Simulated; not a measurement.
LaSF. A set of calculations on one system.

Space group P4/nmm.

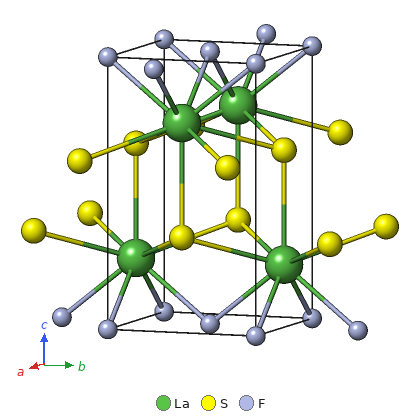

The conventional cell.

Input

```
crystal:
  lattice:
    - [4.0438, 0.0, 0.0]
    - [0.0, 4.0438, 0.0]
    - [0.0, 0.0, 7.0041]
  atoms:
    - { symbol: La, position: [0.5, 0.0, 0.23005] }
    - { symbol: La, position: [0.0, 0.5, 0.76995] }
    - { symbol: S, position: [0.5, 0.0, 0.6504] }
    - { symbol: S, position: [0.0, 0.5, 0.3496] }
    - { symbol: F, position: [0.0, 0.0, 0.0] }
    - { symbol: F, position: [0.5, 0.5, 0.0] }
basis:
  ecutwfc: 420
  fft_grid_basis: typed
kpoints:
  mp_grid: { grid: [6, 6, 4] }
hamiltonian:
  xc: pbe
  pseudopotentials: { kind: paw }
scf:
  occupations: { method: gaussian, width: 0.05 }
output:
  forces: true
  stress: true
  eigenvalues: true
  bader: true
  write_density: true
  volumetric_format: npy
  elf: true
```

Command:

```sh
dft run input.yaml --threads 2 --pin off --max-ram 4096MiB --backend cpu --events-out ev --progress --plain --runs-dir out
```

The picture shows the conventional cell (a = 4.04 Å, b = 4.04 Å, c = 7.00 Å, α = 90.00°, β = 90.00°, γ = 90.00°).

Theory: DFT PBE, scalar-relativistic, plane waves, PAW.

Core electrons are frozen (PAW), so the maps are meaningful between the atoms, not at the nuclei.

### 1. Bonding charge

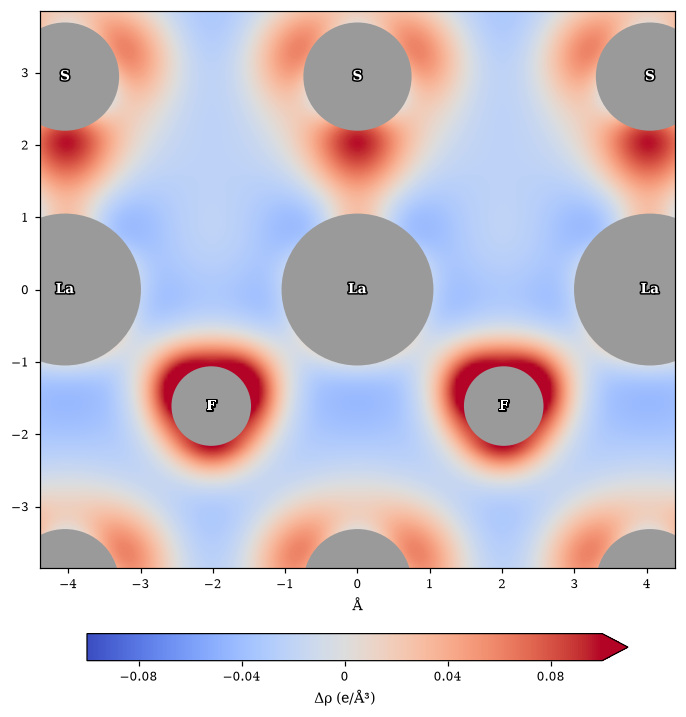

Bonding charge density, ρ(crystal) − Σ ρ(neutral atoms): a map on the (100) plane of the conventional cell, with grey discs over the atomic cores. Cores are masked to 1.0 Å (La), 0.7 Å (S) and 0.6 Å (F).

What does the deformation density say about the bonding?

F–La (2.59 Å): Δρ is about zero at the midpoint, so little or no bond charge builds up halfway.
- La–S (2.94 Å): Δρ is +0.05 e/Å³ at the midpoint.
- Over the whole cell, outside the masked cores, the largest gain lies at the edge of the masked core of F, and the largest loss, 0.04 e/Å³, lies 1.6 Å from a lanthanum nucleus and 2.0 Å from a fluorine one.
- In all about 0.23 e an atom is rearranged against the free atoms.
- Bader charges: La +2.02, S −1.21 and F −0.81 e.

### 2. States by energy

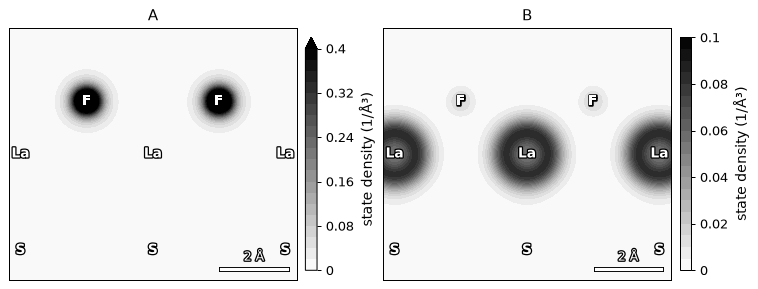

LaSF: densities of the states in two energy windows, on the (100) plane of the conventional cell.

The windows, about the valence-band maximum, are −15.7 to −14.8 eV and −5.8 to −4.1 eV. Which panel shows which?

Panel A: −5.8 to −4.1 eV, a separate group of bands, mainly F 2p (85 %).
Panel B: −15.7 to −14.8 eV, a separate group of bands (semicore or deep states), mainly La 5p (95 %).
The characters are Löwdin shares on a minimal set of atomic orbitals.

### 3. Moving an atom

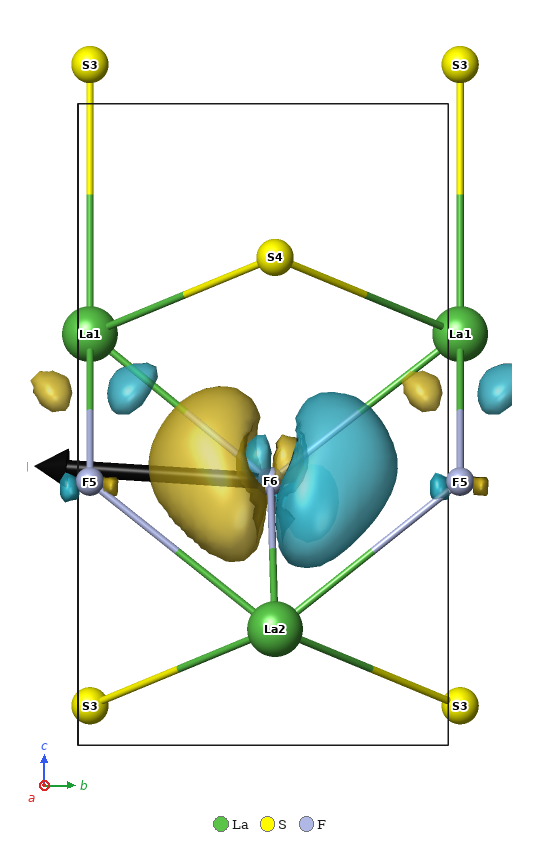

F6 was moved by 0.05 Å roughly along [0 −1 0] in the axes of the cell drawn (arrow, not to scale). Change of the density less the rigid motion of the neutral atom's own density: yellow surfaces at +0.003 and cyan ones at −0.003 e/Å³, in the cell of the calculation (origin moved) seen along the a axis.

How do the electrons respond beyond following the atom?

About 0.03 e is rearranged in the cell. Outside the cores the largest gain, 0.016 e/Å³, lies 0.8 Å from a fluorine nucleus, and the largest loss lies there too, on other sides.

What restoring force does the calculation give for this move?

The force on it changes by 0.19 eV/Å along the move, against it: a stiffness of about 3.7 eV/Å² for this sublattice shift.

### 4. Taking out a sublattice

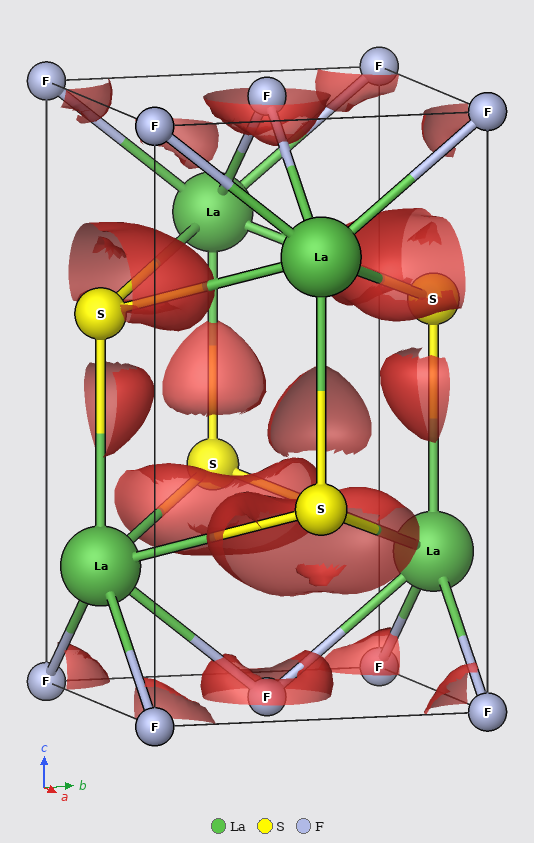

Density of the crystal less the densities of its La sublattice and of the rest (S and F), each computed alone with the atoms in place (the rest with spin, the La sublattice without): red surfaces at +0.05, none at −0.05 e/Å³, in the conventional cell seen slightly off an axis (the regions close to the nuclei are left out). Cores are masked to 1.0 Å (La), 0.7 Å (S) and 0.6 Å (F).

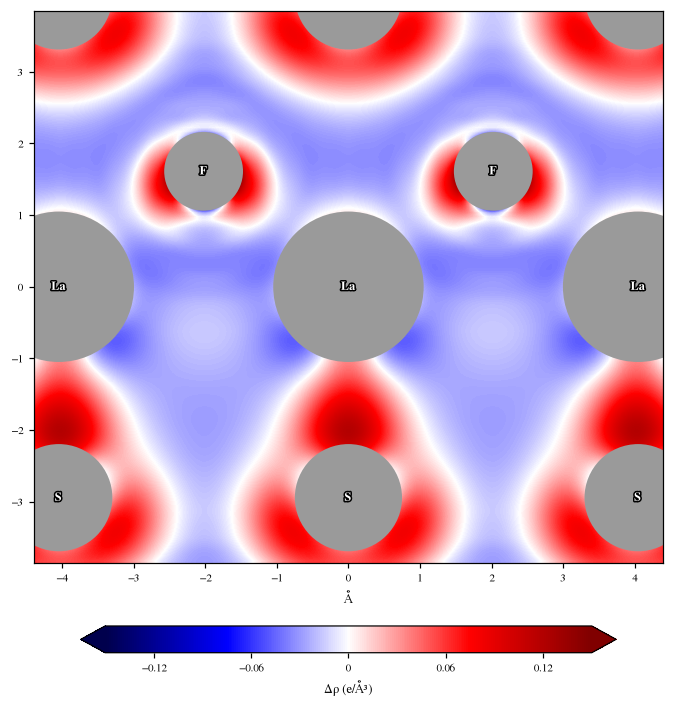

Also shown: a map on the (100) plane of the conventional cell, with grey discs over the atomic cores.

Which way does charge flow, and where does it go?

Over the whole cell, outside the masked cores, the largest gain, 0.12 e/Å³, lies 0.9 Å from a sulfur nucleus, and the largest loss lies at the edge of the masked core of La.
- About 0.8 e is rearranged for each La atom.
- By Bader's partition La carries +2.02 e, so it gives electrons to the rest.

How much energy binds the La sublattice to the rest, with both frozen?

E(crystal) − E(La sublattice) − E(rest) is −12.6 eV for each La atom (negative: bound). The references are the frozen sublattices, not the elements, so this isn't a formation energy. A moment in a sublattice run without spin would make it less negative.

### 5. Doping

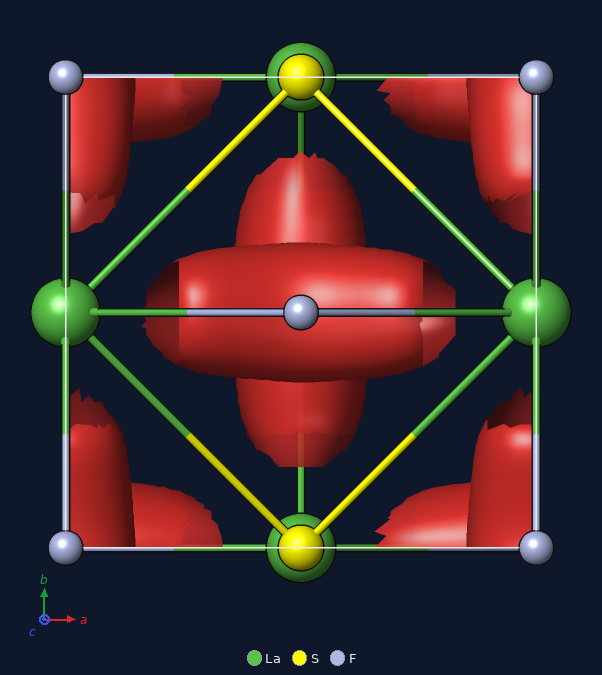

*Where the extra electron sits when 0.25 electron is added to the 6-atom cell of the calculation (uniform compensating background, atoms fixed); the change of density for each carrier, counted positive where the carrier is: red surfaces at +0.02, none at −0.02 1/Å³, in the conventional cell seen along the c axis (the regions close to the nuclei are left out). Cores are masked to 1.0 Å (La), 0.7 Å (S) and 0.6 Å (F).*

On which atoms does the carrier sit?

Summed over atomic cells sized by the Bader volumes, the added electron divides as La about 45 %, S about 45 % and F about 10 %; the most favoured element is La, which fills 35 % of the volume.
- Over the whole cell, outside the cores, it is densest at the edge of the masked core of La.
- The counter-flow of charge adds up to under 0.1 e for each carrier.
- These are shares of the net change, screening included; the states that take the carrier can be more concentrated.

### 6. Putting it together

The electron favours La (45 % of it on 35 % of the volume), in line with the bottom of the conduction band, which is mainly La 5d. A carrier enters the states at the band edge, and screening then spreads part of it over the cell.

Run times: 18 s (base cell), 4.2 s (state densities), 29 s (moved atom), 24 s (the rest), 7.8 s (sublattice La) and 20 s (electron), on 2 threads of Intel(R) Xeon(R) Processor @ 2.70GHz (shared host).
